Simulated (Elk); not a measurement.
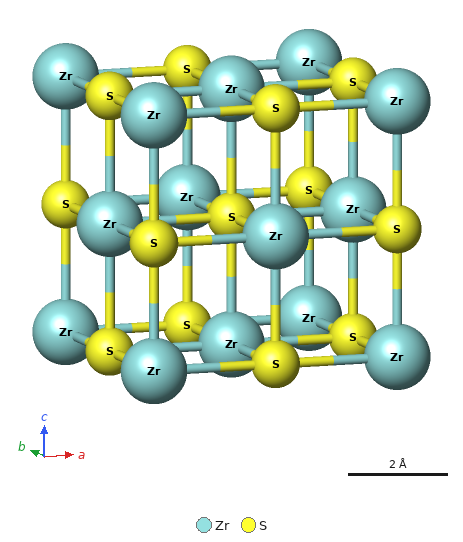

*The input geometry (ball-and-stick view of the cell 4 times as large as that of the calculation, set on its symmetry axes, seen slightly off an axis).*

Near neighbours in the crystal (not all of them lie inside the picture): Zr has 6 S at 2.62 Å; S has 6 Zr at 2.62 Å.

**Run report: ZrS, optical-spectrum calculation (part 1 of 2)**

System: ZrS (Fm-3m, 2 atoms in the cell).
Method: DFT, PBE, all-electron APW+lo, Dirac cores, scalar-relativistic bands with second-variational spin-orbit coupling (Elk 11.2.3 (patched build)).

The structure derives from an entry of the Crystallography Open Database. It belongs to a series of runs on one base structure; here: absorption at the S L2,3 edge.

## Standard output
```
┌─────────────────────────────────┐
│ Elk code version 11.2.3 started │
└─────────────────────────────────┘

┌──────────────────┐
│ Current task : 0 │
└──────────────────┘

Warning(chksvso): spin-orbit splittings by the second variation are low, by 9 per cent in xenon's
 p shell and 22 in radon's: local-orbitals by j (lorbdm 7 and 8, zora) mend levels alone

┌────────────────────┐
│ Current task : 120 │
└────────────────────┘

Warning(chksvso): spin-orbit splittings by the second variation are low, by 9 per cent in xenon's
 p shell and 22 in radon's: local-orbitals by j (lorbdm 7 and 8, zora) mend levels alone

Info(genpmat): 1 of 35 k-points
Info(genpmat): 2 of 35 k-points
Info(genpmat): 3 of 35 k-points
Info(genpmat): 4 of 35 k-points
Info(genpmat): 5 of 35 k-points
Info(genpmat): 6 of 35 k-points
Info(genpmat): 7 of 35 k-points
Info(genpmat): 8 of 35 k-points
Info(genpmat): 9 of 35 k-points
Info(genpmat): 10 of 35 k-points
Info(genpmat): 11 of 35 k-points
Info(genpmat): 12 of 35 k-points
Info(genpmat): 13 of 35 k-points
Info(genpmat): 14 of 35 k-points
Info(genpmat): 15 of 35 k-points
Info(genpmat): 16 of 35 k-points
Info(genpmat): 17 of 35 k-points
Info(genpmat): 18 of 35 k-points
Info(genpmat): 19 of 35 k-points
Info(genpmat): 20 of 35 k-points
Info(genpmat): 21 of 35 k-points
Info(genpmat): 22 of 35 k-points
Info(genpmat): 23 of 35 k-points
Info(genpmat): 24 of 35 k-points
Info(genpmat): 25 of 35 k-points
Info(genpmat): 26 of 35 k-points
Info(genpmat): 27 of 35 k-points
Info(genpmat): 28 of 35 k-points
Info(genpmat): 29 of 35 k-points
Info(genpmat): 30 of 35 k-points
Info(genpmat): 31 of 35 k-points
Info(genpmat): 32 of 35 k-points
Info(genpmat): 33 of 35 k-points
Info(genpmat): 34 of 35 k-points
Info(genpmat): 35 of 35 k-points

Info(writepmat):
 momentum matrix elements written to file PMAT.OUT

┌────────────────────┐
│ Current task : 121 │
└────────────────────┘

Warning(chksvso): spin-orbit splittings by the second variation are low, by 9 per cent in xenon's
 p shell and 22 in radon's: local-orbitals by j (lorbdm 7 and 8, zora) mend levels alone

Info(dielectric):
 dielectric tensor written to EPSILON_ij.OUT
 optical conductivity written to SIGMA_ij.OUT
 for components
  i = 1, j = 1
  i = 2, j = 2
  i = 3, j = 3

┌──────────────────┐
│ Elk code stopped │
└──────────────────┘
```

## INFO.OUT (set-up, first and last loops)
```
┌─────────────────────────┐
│ Elk code version 11.2.3 │
└─────────────────────────┘

All units are atomic (Hartree, Bohr, etc.)

┌─────────────────────────────────────────────────┐
│ Ground-state run starting from atomic densities │
└─────────────────────────────────────────────────┘

Lattice vectors :
   0.000000000       4.960531077       4.960531077
   4.960531077       0.000000000       4.960531077
   4.960531077       4.960531077       0.000000000

Reciprocal lattice vectors :
 -0.6333178050      0.6333178050      0.6333178050
  0.6333178050     -0.6333178050      0.6333178050
  0.6333178050      0.6333178050     -0.6333178050

Unit cell volume      :    244.1262725
Brillouin zone volume :    1.016073407

Muffin-tin inner radius fraction :   0.1000000000E-01

Nuclei treated as point charges

Species : 1 (Zr)
 parameters loaded from : Zr.in
 name : zirconium
 nuclear charge    :   -40.00000000
 electronic charge :    40.00000000
 atomic mass :    166291.1793
 muffin-tin radius :    2.470000000
 number of radial points in muffin-tin :   1197
 inner part over the whole radius :   0.9528399203E-02
 number on inner part of muffin-tin    :    861
 approximate nuclear radius :   0.8202877663E-04
 number of mesh points to nuclear radius :    452
 atomic positions (lattice), magnetic fields (Cartesian) :
  1 :   0.00000000  0.00000000  0.00000000    0.00000000  0.00000000  0.00000000

Species : 2 (S)
 parameters loaded from : S.in
 name : sulphur
 nuclear charge    :   -16.00000000
 electronic charge :    16.00000000
 atomic mass :    58450.91931
 muffin-tin radius :    2.090000000
 number of radial points in muffin-tin :    797
 inner part over the whole radius :   0.9604450935E-02
 number on inner part of muffin-tin    :    565
 approximate nuclear radius :   0.6195814986E-04
 number of mesh points to nuclear radius :    276
 atomic positions (lattice), magnetic fields (Cartesian) :
  1 :   0.50000000  0.50000000  0.50000000    0.00000000  0.00000000  0.00000000

Total number of atoms per unit cell :    2
Total muffin-tin volume :    101.3626576
 ratio of muffin-tin to unit cell volume :   0.4152058546

Spin treatment :
 spin-polarised
 spin-orbit coupling
 global magnetic field (Cartesian) :    0.000000000       0.000000000       0.000000000
 non-collinear magnetisation

Number of Bravais lattice symmetries :   48
Number of crystal symmetries         :   48
Crystal has inversion symmetry
Real symmetric eigensolver will be used

k-point grid :      9     9     9
k-point offset :    0.000000000       0.000000000       0.000000000
k-point set is reduced with full crystal symmetry group
Total number of k-points :       35

Muffin-tin radius times maximum |G+k| :    8.000000000
 using average radius
Maximum |G+k| for APW functions       :    3.508771930
Maximum (1/2)|G+k|²                   :    6.155740228
Maximum |G| for potential and density :    16.00000000
Constant for pseudocharge density :   10
 order of it for each species :   17  17
 order of it for pair densities of each species (exact exchange by exxq0 0: 18) :   15  11
Radial integration step length :    4

G-vector grid sizes :     36    36    36
Number of G-vectors :    16865

Maximum angular momentum used for
 APW functions            :   10
 outer part of muffin-tin :    7
 inner part of muffin-tin :    3

Total nuclear charge    :   -56.00000000
Total core charge       :    32.00000000
Total valence charge    :    24.00000000
Total excess charge     :    0.000000000
Total electronic charge :    56.00000000

Effective Wigner radius, rₛ :    1.013396254

Number of empty states         :     28
Total number of valence states :     82
Total number of core states    :     32

Third-order local-orbitals added for an l without core states : T
Total number of local-orbitals :     24

Exchange-correlation functional :     20     0     0
 Perdew-Burke-Ernzerhof, Phys. Rev. Lett. 77, 3865 (1996)
 gradient requirement :    1
 generalised gradient approximation (GGA)

Smearing type :    3
 Fermi-Dirac
Smearing width :   0.1000000000E-01
Effective electronic temperature (K) :    3157.750248

Mixing type :    3
 Broyden mixing, J. Phys. A: Math. Gen. 17, L317 (1984)

Kohn-Sham potential initialised from atomic data

┌──────────────────────────────┐
│ Self-consistent loop started │
└──────────────────────────────┘

┌─────────────────┐
│ Loop number : 1 │
└─────────────────┘

Energies :
 Fermi                       :     0.27541520266517
 sum of occupied eigenvalues :     -2357.3473845833
 electron kinetic            :      4118.7689826009
 core electron kinetic       :      3932.6186810807
 Coulomb                     :     -7977.9373509692
 Coulomb potential           :     -6289.5702398283
 nuclear-nuclear             :     -499.15835360958
 electron-nuclear            :     -8678.0990981792
 Hartree                     :      1199.3201008196
 Madelung                    :     -4833.1522310550
 xc potential                :     -186.54612735602
 xc effective B-field        :    -0.18210295913954E-11
 external B-field            :      0.0000000000000
 exchange                    :     -137.33637451801
 correlation                 :     -2.7008881593388
 electron entropic           :    -0.11442792967189E-01
 total energy                :     -3999.2170738386
 (external B-field energy excluded from total)

Charges :
 core                        :    32.00000000
 valence                     :    24.00000000
 interstitial                :    4.034324496
 muffin-tins (core leakage)
  species : 1 (Zr)
   atom 1                    :    37.50998255     (  0.7058336184E-05)
  species : 2 (S)
   atom 1                    :    14.45569295     (  0.1371637415E-04)
 total in muffin-tins        :    51.96567550
 total calculated charge     :    55.99933473
 total charge                :    56.00000000
 error                       :   0.6652690151E-03

Moments :
 interstitial                :  -0.4806587473E-27  0.5712201688E-27 -0.1526098694E-26
 muffin-tins
  species : 1 (Zr)
   atom 1                    :  -0.9805001832E-24 -0.2145928569E-24 -0.5201980640E-23
  species : 2 (S)
   atom 1                    :  -0.9133507016E-24  0.2482764499E-23  0.6574922959E-24
 total in muffin-tins        :  -0.1893850885E-23  0.2268171642E-23 -0.4544488344E-23
 total moment                :  -0.1894331544E-23  0.2268742862E-23 -0.4546014443E-23

┌─────────────────┐
│ Loop number : 2 │
└─────────────────┘

Energies :
 Fermi                       :     0.27653537519634
 sum of occupied eigenvalues :     -2357.3029801424
 electron kinetic            :      4118.3099802912
 core electron kinetic       :      3932.3247160640
 Coulomb                     :     -7977.9534098967
 Coulomb potential           :     -6289.5390628481
 nuclear-nuclear             :     -499.15835360958
 electron-nuclear            :     -8678.1628025073
 Hartree                     :      1199.3677462201
 Madelung                    :     -4833.1838784727
 xc potential                :     -186.07389758542
 xc effective B-field        :    -0.18164938706496E-11
 external B-field            :      0.0000000000000
 exchange                    :     -137.33729271555
 correlation                 :     -2.7009298636993
 electron entropic           :    -0.11456831767959E-01
 total energy                :     -3999.6931090166
 (external B-field energy excluded from total)

Charges :
 core                        :    32.00000000
 valence                     :    24.00000000
 interstitial                :    4.033807288
 muffin-tins (core leakage)
  species : 1 (Zr)
   atom 1                    :    37.51381003     (  0.7052590568E-05)
  species : 2 (S)
   atom 1                    :    14.45238268     (  0.1371884507E-04)
 total in muffin-tins        :    51.96619271
 total calculated charge     :    55.99933561
 total charge                :    56.00000000
 error                       :   0.6643915755E-03

Moments :
 interstitial                :  -0.1177972308E-25  0.6004439837E-26  0.2021427136E-25
 muffin-tins
  species : 1 (Zr)
   atom 1                    :   0.5279056603E-24 -0.5537241021E-24  0.1901413991E-23
  species : 2 (S)
   atom 1                    :   0.3579579792E-24  0.3426263394E-23 -0.6407536036E-24
 total in muffin-tins        :   0.8858636394E-24  0.2872539292E-23  0.1260660387E-23
 total moment                :   0.8740839164E-24  0.2878543732E-23  0.1280874659E-23

RMS change in Kohn-Sham potential (target) :   0.2095441711     (  0.1000000000E-05)
Absolute change in total energy (target)   :   0.4760351780     (  0.1000000000E-04)

[... loops left out ...]

┌──────────────────┐
│ Loop number : 16 │
└──────────────────┘
```

The Elk run behind this (2 atoms in its input) took 2.2 min on one thread (processor not recorded).
